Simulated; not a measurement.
System: SrHfO3, space group I4/mcm, 10 atoms in the cell.

```xyz
10
Lattice="-2.8713 2.8713 4.1471 2.8713 -2.8713 4.1471 2.8713 2.8713 -4.1471" Properties=species:S:1:pos:R:3 pbc="T T T"
Sr    2.8713    0.0000    2.0735
Sr    0.0000    2.8713    2.0735
Hf    0.0000    0.0000    4.1471
Hf    0.0000    0.0000    0.0000
O     1.1247    3.9960    0.0000
O     1.7466    1.1247    0.0000
O     1.1247    1.7466    4.1471
O     1.7466   -1.1247    4.1471
O     0.0000    0.0000    6.2206
O     0.0000    0.0000    2.0735
```

Computed with an electronic-structure code: DFT, PBE with spin-orbit coupling, plane waves, PAW, 6×6×6 k mesh.

What does the calculation give for the electronic structure?

There is a gap; over the k points computed it is 4.04 eV (direct among those points). The upper group of valence states starts about 4.2 eV under the valence-band top, with a gap beneath it; it holds about 36 electrons a cell. Within the window shown, the tallest peak of the filled states lies 0.4 eV under the valence-band top, at about 14 states per eV and cell.

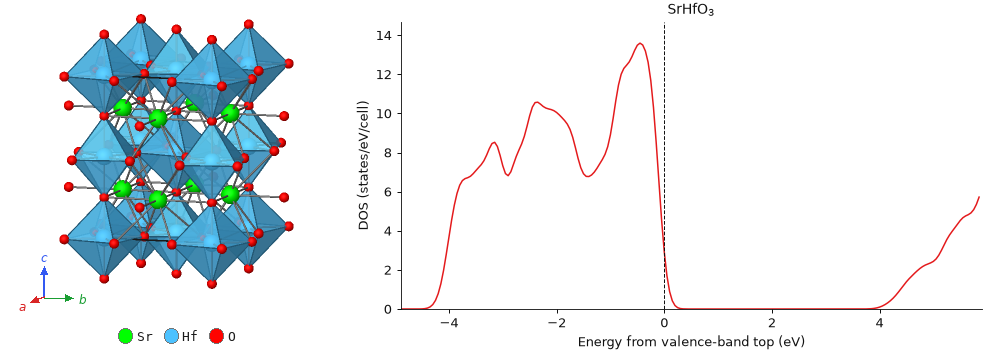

Density of states, beside the structure. Energies are counted from the top of the valence band. The curve is built from the levels of the k mesh with Gaussians 0.3 eV wide, which also blur the band edges.

Run time: the run behind this (10 atoms in its input) needed 62 s of wall time on 4 threads of Arm Neoverse V2. Command: `dft run input.yaml --threads 4 --pin off --max-ram 7372MiB --backend cpu --events-out ev --progress --plain --runs-dir out`. The host was shared with other jobs. The program was a development build.
